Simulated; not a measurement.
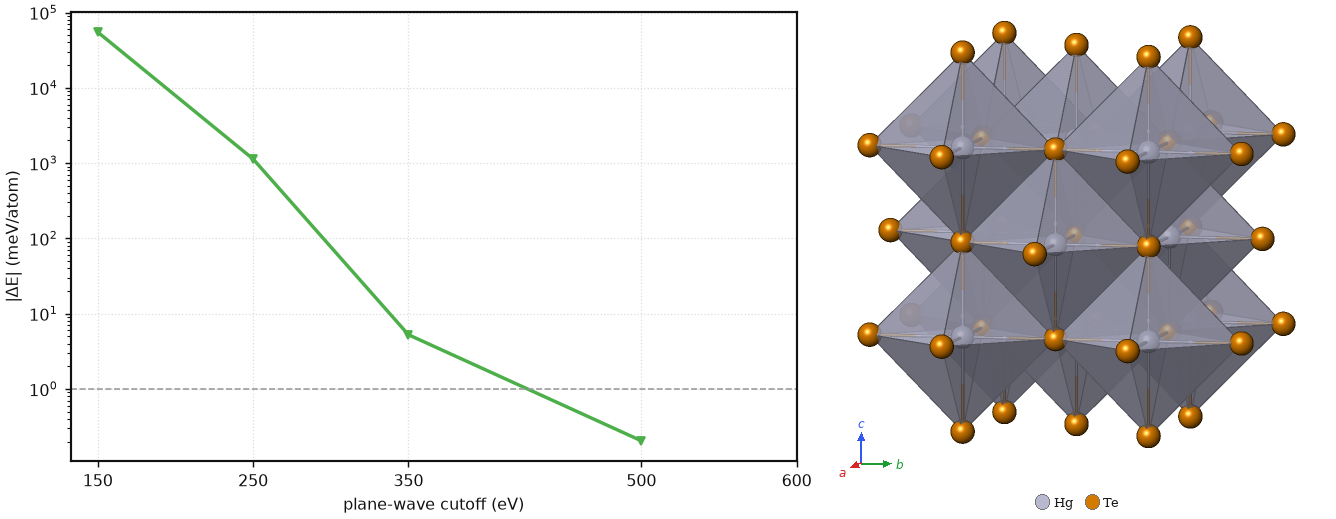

Beside the plot: the structure in its conventional cell.

Scan of the plane-wave cutoff (density cutoff scaled with it).
- system: HgTe (Fm-3m, 2 atoms in the cell)
- method: DFT, PBE, PAW with the program's default frozen-core files, scalar-relativistic; 12×12×12 k-mesh, Fermi–Dirac smearing of 0.08 eV
ΔE is the free energy less its value at the largest setting, 600 eV.
Dashed lines or grey bands mark the tolerance: 1 meV/atom.

### From which setting is the free energy converged to 1 meV/atom?

The free energy is within 1 meV/atom of the largest setting's value from 500 eV on. It is off by 55000 meV/atom at 150 eV, 1100 meV/atom at 250 eV and 5.2 meV/atom at 350 eV (always above it). The smaller bases give higher energies, which fall towards the limit as the basis grows.

Run times: 5 timed runs behind this (inputs of 2 atoms) needed 3.5 to 11 s of wall time each (median 5.9 s), on one thread of Arm Neoverse V2. The hosts were shared with other jobs. The program was a development build.
